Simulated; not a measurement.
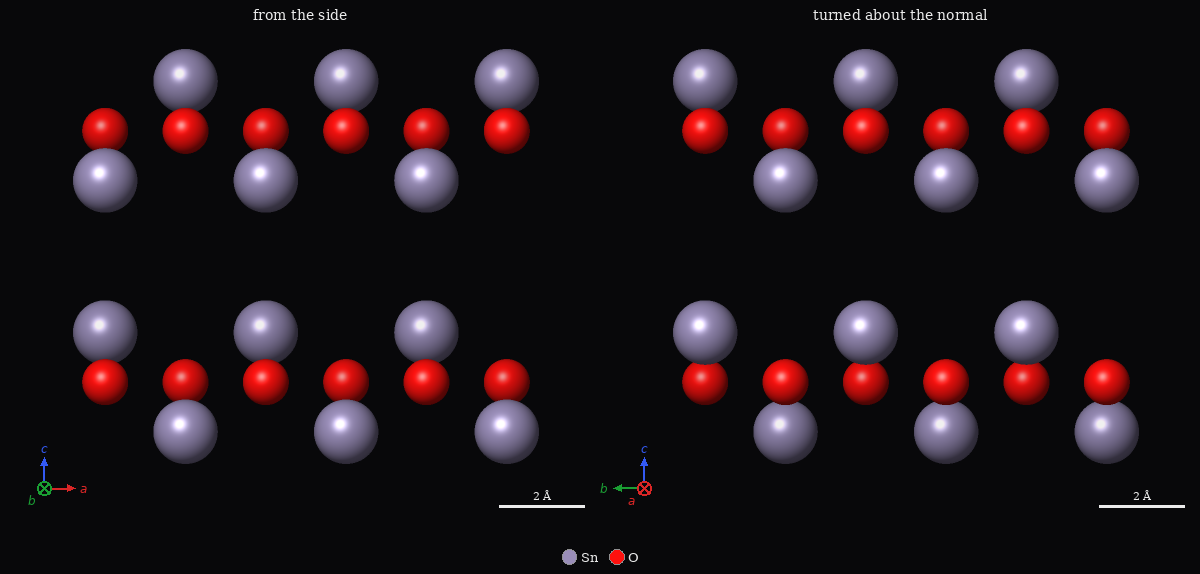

A spheres-only picture of a periodic slab, seen from the side and turned about the normal. The surface normal points up in side views; the vacuum is left out. 3×3 cells are drawn in the plane, with atoms at the edges repeated.

The cell holds 4 Sn, 4 O.

How is each face terminated?

Answer. The top face ends in Sn, the bottom face in Sn. The two faces are alike.

Read the thickness off the scale bar.

Answer. About 8 Å from the lowest to the highest atom.

What layers make up the slab, from top to bottom?

Answer. Six planes: Sn / O / Sn / Sn / O / Sn.

The structure was taken from a structure based on an entry of the Materials Project, from which, or from its relaxed cell, a slab was cut. The atoms were relaxed in a fixed cell with DFT PBE+D3(BJ), scalar-relativistic, plane waves, PAW.

Timing: the PBE+D3(BJ) relaxation behind this (8 atoms in its input) took 94 s on 2 threads of Intel Xeon 6975P-C (Granite Rapids), with a peak memory of 1.3 GiB. The host was shared, and the program was a development build.
